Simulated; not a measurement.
**Geometry relaxation of GeSe2**

System: GeSe2 (I-42d, 6 atoms in the cell).
Method: DFT LDA, scalar-relativistic, plane waves, PAW, PAW set soft_1, no spin polarisation.

The structure derives from a Materials Project entry.

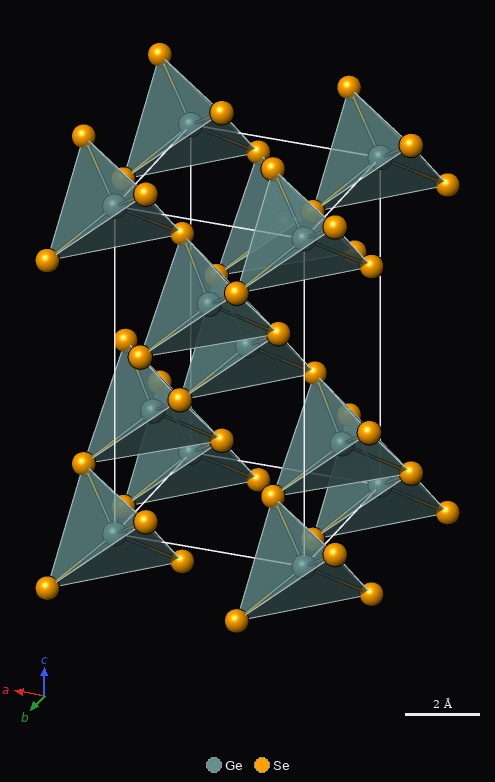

Figure 1. The structure as given in the input (polyhedral view of the cell 2 times as large as that of the calculation, set on its symmetry axes, seen at an oblique angle; polyhedra are completed across the faces of the cell). An atom can appear more than once, as a periodic image.

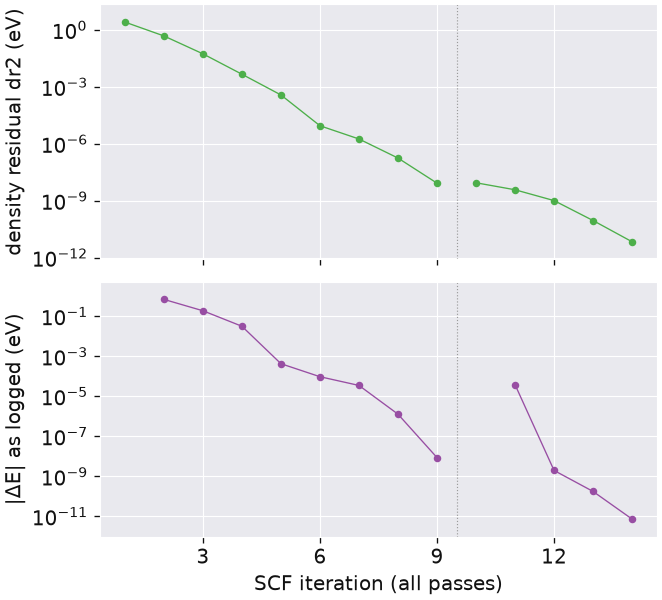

Figure 2. Convergence of the self-consistent field: density residual dr2 and size of the energy change against the SCF iteration. The dotted lines part the SCF passes of the relaxation: geometry steps, rejected trials and re-solves on a re-selected basis. The passes take 9 and 5 iterations.

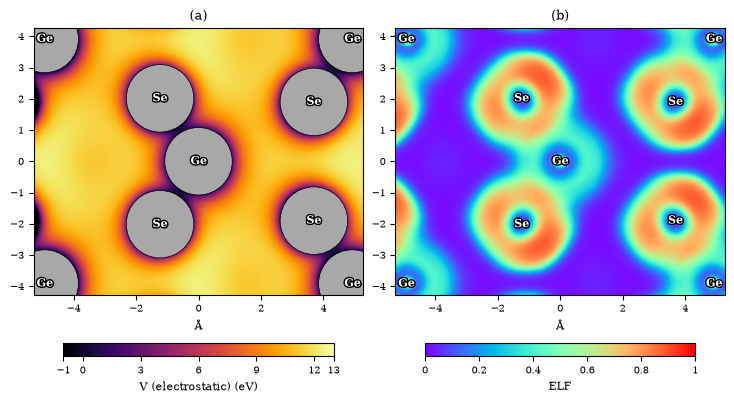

Figure 3. (a) electrostatic potential energy of an electron; (b) electron localisation function on the (11̄0) plane of the conventional cell. Grey discs, where drawn, cover atomic cores. Ge–Se (2.36 Å): the ELF is about 0.75 at the midpoint. The strong features right at Ge lie inside the PAW spheres (semicore, d or f shells) and say nothing about bonding. Outside the cores the potential energy rises away from the atoms and is highest about 2.2 Å from the nearest atoms; outside the discs it spans about 13 eV, and its zero is arbitrary. In a PAW calculation such maps are meaningful between the atoms, not at the nuclei.

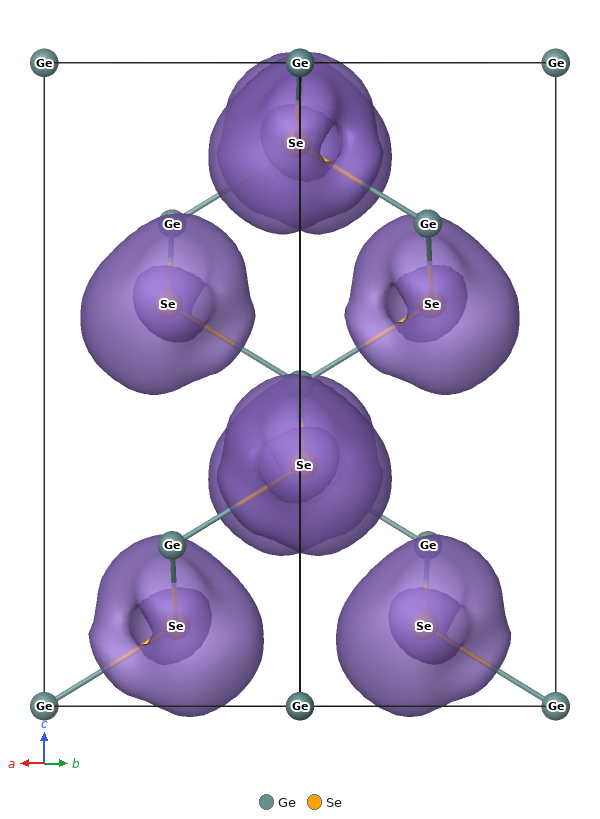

Figure 4. Isosurface of the ELF at 0.65 (purple), seen along [110]. Core shells and regions of very low density are left out. Sticks mark near contacts. The outline is the cell set on symmetry axes. Values along some short contacts: Ge–Se (2.36 Å): the ELF is about 0.75 at the midpoint.

The input that produced these results follows, with the program's output.

### Input file
```yaml
crystal:
  lattice:
    - [-2.7676966536, 2.7676966536, 4.9236586186]
    - [2.7676966536, -2.7676966536, 4.9236586186]
    - [2.7676966536, 2.7676966536, -4.9236586186]
  atoms:
    - { symbol: Ge, position: [0.75, 0.25, 0.5] }
    - { symbol: Ge, position: [0.0, 0.0, 0.0] }
    - { symbol: Se, position: [0.6104603363, 0.625, 0.4854603363] }
    - { symbol: Se, position: [0.375, 0.8604603363, -0.0145396637] }
    - { symbol: Se, position: [0.875, 0.3895396637, 1.0145396637] }
    - { symbol: Se, position: [0.1395396637, 0.125, 0.5145396637] }
basis:
  ecutwfc: 420
kpoints:
  mp_grid: { grid: [8, 8, 8] }
hamiltonian:
  xc: lda
  pseudopotentials: { kind: paw, paw: { folder: soft_1 } }
scf:
  occupations: { method: gaussian, width: 0.02 }
output:
  forces: true
  stress: true
  eigenvalues: true
  write_density: true
  write_potential: true
  elf: true
  volumetric_format: npy
relax:
  adjacent_minimum: "off"
  f_tol: 0.005
  max_steps: 80
  cell: { stress_tol: 0.05 }
```

Launch command:
```bash
dft run input.yaml --threads 4 --pin off --max-ram 8192MiB --backend cpu --events-out ev --progress --plain --runs-dir out
```

### What the program printed
```
Warning: [file] the record states the generating functional pbe (its physics header spells it `PBE`), which answers neither for hamiltonian.xc's functional nor for the lda family's — results may be inconsistent (PPs are generated against a specific XC)
Warning: [file] the record states the generating functional pbe (its physics header spells it `PBE`), which answers neither for hamiltonian.xc's functional nor for the lda family's — results may be inconsistent (PPs are generated against a specific XC)
Engine: dft, x86_64-unknown-linux-gnu
Pseudopotentials: kind: paw
Pseudopotential: Ge, paw, valence charge 14, recommended cutoff 420 eV (normal), [file]
Pseudopotential: Se, paw, valence charge 16, recommended cutoff 420 eV (normal), [file]
Functional definition: SPW92
  exchange = slater_x
  correlation = pw_c
Crystal: 6 atoms, lattice volume = 150.864 Å³
Basis set: ecut = 420 eV, 2993 PW (Γ)
Bands: 56, of which v1, the nominal top of the filled ones, is band 46 counted from 1 (45 counted from 0)
Symmetry: 8 space group operations
Space group: I-42d (ITA 122), of the structure as read, at distance tolerance 5.3e-5 Å
k-points: 59 of 512 (time reversal used)
Non-local potential: Ge, projectors of the file, l = 0: 2, l = 1: 2, l = 2: 3, l = 3: 1
Non-local potential: Se, projectors of the file, l = 0: 2, l = 1: 2, l = 2: 3, l = 3: 1
PAW form: soft (Blöchl's): semilocal exchange-correlation on the pseudo side does not see the compensation charge
PAW frozen core: Ge, regenerated for the run's functional, and the local potential with it (the file was generated under x = pbe(κ = 0.804, μ = 0.2195149727645171), c = pbe(β = 0.06672455060314922))
PAW frozen core: Se, regenerated for the run's functional, and the local potential with it (the file was generated under x = pbe(κ = 0.804, μ = 0.2195149727645171), c = pbe(β = 0.06672455060314922))
PAW one-centre angular grid: Ge, 590 points (default); XC on 64 Gauss nodes
PAW one-centre angular grid: Se, 590 points (default); XC on 64 Gauss nodes
Initial density: superposition of atomic densities (chi_scale 0.1, normalization cell, long waves kept (reshape's long-wave potential 0.02 eV rms))
Initial wavefunctions: pseudopotential atomic-orbital guess
Functional: x = slater, c = lda
SCF iter   1: F=—  HF=-29966.604175 eV  |F-HF|=—  |Δ(HF+E_count)|=         —  Δρ=3.89e-2  dr2=2.55e0  ethr=3.10e-3  ⟨swp⟩=6.3  Hψ=12391  notcnv=0
preconditioner: auto → Resta (q_TF=auto, 2.512 Å⁻¹)  ε∞=3.7  [insulator: Δε(μ)=1.062 eV  Ē_g=10.353 eV  σ=0.020 eV  W_gap=1.00  n_scr=34 (ndim 8)  ℏωp=17.1 eV  f_vac=0.018  D(μ)=0.00/eV (n_scr^D=0)  ε∞_Penn≈3.7]
SCF iter   2: F=—  HF=-29965.912575 eV  |F-HF|=—  |Δ(HF+E_count)|=   6.92e-1  Δρ=1.96e-2  dr2=4.74e-1  ethr=2.77e-3  ⟨swp⟩=2.9  Hψ=4515  notcnv=0  defer=157
SCF iter   3: F=—  HF=-29965.725966 eV  |F-HF|=—  |Δ(HF+E_count)|=   1.87e-1  Δρ=6.05e-3  dr2=5.41e-2  ethr=5.15e-4  ⟨swp⟩=2.7  Hψ=5240  notcnv=0  defer=157
SCF iter   4: F=—  HF=-29965.694561 eV  |F-HF|=—  |Δ(HF+E_count)|=   3.14e-2  Δρ=1.48e-3  dr2=4.55e-3  ethr=5.88e-5  ⟨swp⟩=3.0  Hψ=5544  notcnv=0  defer=157
SCF iter   5: F=—  HF=-29965.694983 eV  |F-HF|=—  |Δ(HF+E_count)|=   4.23e-4  Δρ=4.95e-4  dr2=3.68e-4  ethr=4.94e-6  ⟨swp⟩=2.4  Hψ=4594  notcnv=0  defer=157
SCF iter   6: F=—  HF=-29965.695078 eV  |F-HF|=—  |Δ(HF+E_count)|=   9.47e-5  Δρ=7.53e-5  dr2=8.77e-6  ethr=3.99e-7  ⟨swp⟩=2.4  Hψ=4331  notcnv=0  defer=157
SCF iter   7: F=—  HF=-29965.695113 eV  |F-HF|=—  |Δ(HF+E_count)|=   3.47e-5  Δρ=3.84e-5  dr2=1.76e-6  ethr=9.53e-9  ⟨swp⟩=2.0  Hψ=6018  notcnv=0  defer=157
SCF iter   8: F=—  HF=-29965.695114 eV  |F-HF|=—  |Δ(HF+E_count)|=   1.27e-6  Δρ=9.38e-6  dr2=1.74e-7  ethr=1.92e-9  ⟨swp⟩=2.0  Hψ=5861  notcnv=0  defer=157
SCF iter   9: F=-29965.695114 eV  HF=-29965.695114 eV  |F-HF|=2.81e-9  |Δ(HF+E_count)|=   8.60e-9  Δρ=2.32e-6  dr2=8.27e-9  ethr=1.09e-10  ⟨swp⟩=15.3  Hψ=22764  notcnv=0
SCF 1 converged in 9 iterations: F = -29965.695114 eV  dr2 = 8.27e-9
  greatest PAW one-centre occupation: 1.000 electrons in one spin orbital (limit 2), on the Se atom at site 5 (counted from 0), in its partial waves of l = 2
relax step   1: F+E_penalty+E_count = -29965.69511400 eV  Δ(F+E_penalty+E_count) = +0.000e0 eV  max|allowed force component| = 9.629e-4 eV/Å  Δτ_max = 0.0000 Å  P = -0.006 GPa  Ω = 150.864 Å³  (9 SCF iters, dr2 threshold 1.00e-7 eV, accepted)
Initial density: handed on by an earlier stage of this run
Initial wavefunctions: pseudopotential atomic-orbital guess (no wavefunctions were taken with the density)
iter 1 solved again at ethr=5.91e-8 eV; its pass at ethr=3.10e-3 eV (dr2=5.43e-5 eV) is discarded
SCF iter   1: F=—  HF=-29965.695076 eV  |F-HF|=—  |Δ(HF+E_count)|=         —  Δρ=2.39e-6  dr2=8.67e-9  ethr=5.91e-8  ⟨swp⟩=3.1  Hψ=20068  notcnv=0
eigensolver tolerance schedule: the retry pair's looser diagonalisation over-reported the residual by 6267.44 of it (diagonalisation noise at 0.14 of the residual, at the tolerance the schedule requests for it); recorded, not acted on — ethr = c·dr2/N_el stays at c = 1.0e-1
preconditioner: auto → Resta (q_TF=auto, 2.512 Å⁻¹)  ε∞=3.7  [insulator: Δε(μ)=1.037 eV  Ē_g=10.353 eV  σ=0.020 eV  W_gap=1.00  n_scr=34 (ndim 8)  ℏωp=17.1 eV  f_vac=0.047  D(μ)=0.00/eV (n_scr^D=0)  ε∞_Penn≈3.7]
SCF iter   2: F=—  HF=-29965.695114 eV  |F-HF|=—  |Δ(HF+E_count)|=   3.79e-5  Δρ=1.44e-6  dr2=3.71e-9  ethr=9.42e-12  ⟨swp⟩=3.0  Hψ=6311  notcnv=0
SCF iter   3: F=—  HF=-29965.695114 eV  |F-HF|=—  |Δ(HF+E_count)|=   1.96e-9  Δρ=6.74e-7  dr2=9.98e-10  ethr=4.04e-12  ⟨swp⟩=2.0  Hψ=4795  notcnv=0
SCF iter   4: F=—  HF=-29965.695114 eV  |F-HF|=—  |Δ(HF+E_count)|=  1.75e-10  Δρ=2.28e-7  dr2=8.88e-11  ethr=1.08e-12  ⟨swp⟩=2.0  Hψ=4651  notcnv=0
SCF iter   5: F=-29965.695114 eV  HF=-29965.695114 eV  |F-HF|=0.00e0  |Δ(HF+E_count)|=  7.28e-12  Δρ=7.29e-8  dr2=6.75e-12  ethr=1.00e-12  ⟨swp⟩=5.3  Hψ=13278  notcnv=0
SCF 2 converged in 5 iterations: F = -29965.695114 eV  dr2 = 6.75e-12
relax step   2: F+E_penalty+E_count = -29965.69511400 eV  Δ(F+E_penalty+E_count) = -1.004e-9 eV  max|allowed force component| = 9.590e-4 eV/Å  Δτ_max = 0.0000 Å  P = -0.006 GPa  Ω = 150.864 Å³  stress off target by 9.48e-3 GPa  SCF on the basis re-selected at this cell (its energy is not comparable with the rows above)  (5 SCF iters)
basis re-selected at this cell: Δ(F+E_penalty+E_count) = -1.004e-9 eV, ΔP = +0.000 GPa vs the last step (what re-selecting the basis moved, of the pressure what is left beyond the Pulay correction that the steps carried, after the strain that the cell walked since its last selection, with what the two solves' SCF thresholds leave and, on support functions, any second-order correction that the steps lacked; it is no measure of the basis error at this ecutwfc). This SCF's stress stands 9.48e-3 GPa from its target on what of the cell is left free (relax.cell.stress_tol is 5.00e-2 GPa) and its largest allowed force component is 9.59e-4 eV/Å (relax.f_tol is 5.00e-3 eV/Å): within both
SCF converged after 5 iterations
Free energy (F): -29965.695114 eV
Harris-Foulkes:  -29965.695114 eV  (|F-HF|=0.00e0)
Internal energy: -29965.695114 eV  (E = F + TS)
E sigma→0 (E₀):  -29965.695114 eV
Fermi energy:    7.151034 eV
--- Per-component energies (eV) ---
  E_band       = -1978.495108
  E_kinetic    = 629.900438
  E_local      = -15847.572494  (includes V_loc(G=0)·N_el)
  E_nonlocal   = -955.370322
  E_hartree    = 8030.575030
  E_xc         = -480.203200
  E_vxc        = -491.399476  (∫ρ·V_xc dr)
  E_paw        = -12056.284115  (= ΣΔE_a)
  E_vpaw       = -1375.201935  (= ΣTr[D̂ρ^β])
  E_aug_tail   = -0.001455  (compensation charges beyond the density's cutoff)
  E_ewald      = -9299.425088
  E_core_change = 12.686093  (= ΣΔE_core)
  E_smearing   = -0.000000  (= −TS)
  E_closure    = 0.000000  (closes the sum)
  Σ components = -29965.695114   (vs F -29965.695114, Δ=0.00e0)
--- Forces (eV/Å), atoms counted from 1 ---
  atom   1  Ge     0.00000000     0.00000000    -0.00000000
  atom   2  Ge    -0.00000000     0.00000000     0.00000000
  atom   3  Se     0.00000000    -0.00095903    -0.00000000
  atom   4  Se    -0.00095903    -0.00000000     0.00000000
  atom   5  Se     0.00095903    -0.00000000    -0.00000000
  atom   6  Se     0.00000000     0.00095903     0.00000000
  max |Σ_I F_I| component: 5.11e-17 eV/Å
--- Stress (GPa, compression-positive) ---
       -0.009480       0.000000      -0.000000
        0.000000      -0.009480       0.000000
       -0.000000       0.000000       0.001488
  P = ⅓ Tr σ = -0.0058 GPa (-0.058 kbar)
--- Band table (eV; the first three rows and the last of 59) ---
  k-point 0: bands = ["-40.9688", "-40.9684", "-40.9682", "-40.9682", "-40.9666", "-40.9663", "-40.9663", "-40.9662", "-40.8223", "-40.8219", "-40.8219", "-40.8218", "-40.7744", "-40.7743", "-40.7741", "-40.7741", "-40.7439", "-40.7438", "-40.7437", "-40.7437", "-18.4852", "-18.4749", "-18.4749", "-18.4717", "-18.4587", "-18.4587", "-18.4412", "-18.4366", "-18.4359", "-18.4312", "-8.0933", "-5.9091", "-5.9091", "-5.6101", "-2.7082", "0.0370", "1.9770", "1.9770", "2.5052", "2.7029", "3.8823", "4.3088", "4.3088", "6.3437", "6.3437", "6.6325", "8.0776", "8.3106", "8.4981", "10.7697", "10.7697", "11.0335", "12.7069", "12.7069", "13.6558", "14.3765"]
  k-point 1: bands = ["-40.9688", "-40.9684", "-40.9682", "-40.9682", "-40.9666", "-40.9663", "-40.9663", "-40.9662", "-40.8222", "-40.8219", "-40.8219", "-40.8218", "-40.7744", "-40.7743", "-40.7741", "-40.7741", "-40.7439", "-40.7438", "-40.7437", "-40.7437", "-18.4850", "-18.4757", "-18.4742", "-18.4710", "-18.4593", "-18.4593", "-18.4408", "-18.4364", "-18.4359", "-18.4314", "-8.0053", "-6.0253", "-5.9636", "-5.6357", "-2.5857", "-0.0878", "1.8888", "2.0316", "2.7204", "2.7808", "3.9981", "4.3080", "4.4158", "5.6658", "6.3024", "6.3766", "8.4434", "8.5752", "9.0592", "10.6019", "10.8048", "11.3251", "12.3286", "12.5241", "14.0333", "14.2826"]
  k-point 2: bands = ["-40.9686", "-40.9684", "-40.9683", "-40.9682", "-40.9666", "-40.9664", "-40.9663", "-40.9662", "-40.8222", "-40.8219", "-40.8219", "-40.8218", "-40.7744", "-40.7743", "-40.7742", "-40.7741", "-40.7439", "-40.7438", "-40.7437", "-40.7437", "-18.4843", "-18.4774", "-18.4723", "-18.4695", "-18.4610", "-18.4609", "-18.4397", "-18.4362", "-18.4358", "-18.4320", "-7.7550", "-6.2949", "-6.0779", "-5.7374", "-2.2964", "-0.4660", "1.9230", "2.4152", "2.4639", "3.2121", "4.1398", "4.3311", "4.6997", "5.4342", "5.7674", "6.2375", "8.5448", "8.7746", "10.0215", "10.7002", "11.0406", "11.2820", "11.6028", "12.6954", "13.8189", "14.3077"]
  k-point 58: bands = ["-40.9686", "-40.9686", "-40.9682", "-40.9682", "-40.9664", "-40.9664", "-40.9663", "-40.9663", "-40.8220", "-40.8220", "-40.8219", "-40.8219", "-40.7744", "-40.7744", "-40.7741", "-40.7741", "-40.7438", "-40.7438", "-40.7437", "-40.7437", "-18.4784", "-18.4784", "-18.4774", "-18.4774", "-18.4560", "-18.4560", "-18.4398", "-18.4398", "-18.4328", "-18.4328", "-7.1488", "-7.1488", "-5.9636", "-5.9636", "-1.2873", "-1.2873", "2.7153", "2.7153", "3.6747", "3.6747", "4.3086", "4.3086", "4.4090", "4.4090", "5.8795", "5.8795", "7.6698", "7.6698", "8.8626", "8.8626", "10.6107", "10.6107", "12.5733", "12.5733", "13.5015", "13.5015"]
--- Relaxed structure (1 steps of the walk, 1 accepted, 1 SCFs on fresh bases) ---
  F+E_penalty+E_count = -29965.69511400 eV   max|allowed force component| = 9.590e-4 eV/Å   (the final SCF, on the basis selected at the relaxed cell)
  cell:  # Å, volume = 150.8638 Å³
    - [-2.7676966536, 2.7676966536, 4.9236586186]
    - [2.7676966536, -2.7676966536, 4.9236586186]
    - [2.7676966536, 2.7676966536, -4.9236586186]
  atoms:
    - { symbol: Ge, position: [0.75, 0.25, 0.49999999999999994] }
    - { symbol: Ge, position: [0.0, 0.0, 0.0] }
    - { symbol: Se, position: [0.6104603362999999, 0.625, 0.48546033629999996] }
    - { symbol: Se, position: [0.3749999999999999, 0.8604603362999999, -0.014539663699999955] }
    - { symbol: Se, position: [0.8749999999999999, 0.3895396636999999, 1.0145396636999997] }
    - { symbol: Se, position: [0.1395396637, 0.12499999999999994, 0.5145396637] }
```

### Trajectory as extended XYZ (Å, eV, eV/Å), 2 frames, from step=1 to step=2
```
6
Lattice="-2.7677 2.7677 4.9237 2.7677 -2.7677 4.9237 2.7677 2.7677 -4.9237" Properties=species:S:1:pos:R:3:forces:R:3 step=1 energy=-29965.69511 pressure_GPa=-0.01
Ge    0.0000    2.7677    2.4618    0.0000   0.0000   0.0000
Ge    0.0000    0.0000    0.0000    0.0000   0.0000   0.0000
Se    1.3838    1.3034    3.6927    0.0000  -0.0010   0.0000
Se    1.3034   -1.3838    6.1546   -0.0010   0.0000   0.0000
Se    1.4643    4.1515    1.2309    0.0010   0.0000   0.0000
Se    1.3838    1.4643   -1.2309    0.0000   0.0010   0.0000
6
Lattice="-2.7677 2.7677 4.9237 2.7677 -2.7677 4.9237 2.7677 2.7677 -4.9237" Properties=species:S:1:pos:R:3:forces:R:3 step=2 energy=-29965.69511 pressure_GPa=-0.01
Ge    0.0000    2.7677    2.4618    0.0000   0.0000   0.0000
Ge    0.0000    0.0000    0.0000    0.0000   0.0000   0.0000
Se    1.3838    1.3034    3.6927    0.0000  -0.0010   0.0000
Se    1.3034   -1.3838    6.1546   -0.0010   0.0000   0.0000
Se    1.4643    4.1515    1.2309    0.0010   0.0000   0.0000
Se    1.3838    1.4643   -1.2309    0.0000   0.0010   0.0000
```

### Summary

| quantity | value |
| --- | --- |
| outcome | converged |
| space group (tolerance 0.01 Å) | I-42d (122) |
| electrons treated | 92 |
| free energy | −29965.6951 eV |
| Fermi energy | 7.151 eV |
| gap on the k-point mesh | 1.04 eV |
| pressure | −0.01 GPa |
| final volume | 150.86 Å³ |
| largest force (length of the vector) at the end | 0.001 eV/Å |
| final cell | a = 6.290 Å, b = 6.290 Å, c = 6.290 Å, α = 127.79°, β = 127.79°, γ = 76.97° |
| hardware | 4 threads of AMD EPYC (Zen 3), 16 GiB of memory available, shared host |
| wall time | 27 s (CPU time 1.8 min) |
| peak memory | 0.76 GiB |

### Notes

Warnings of the run: the PAW datasets were made with another functional.
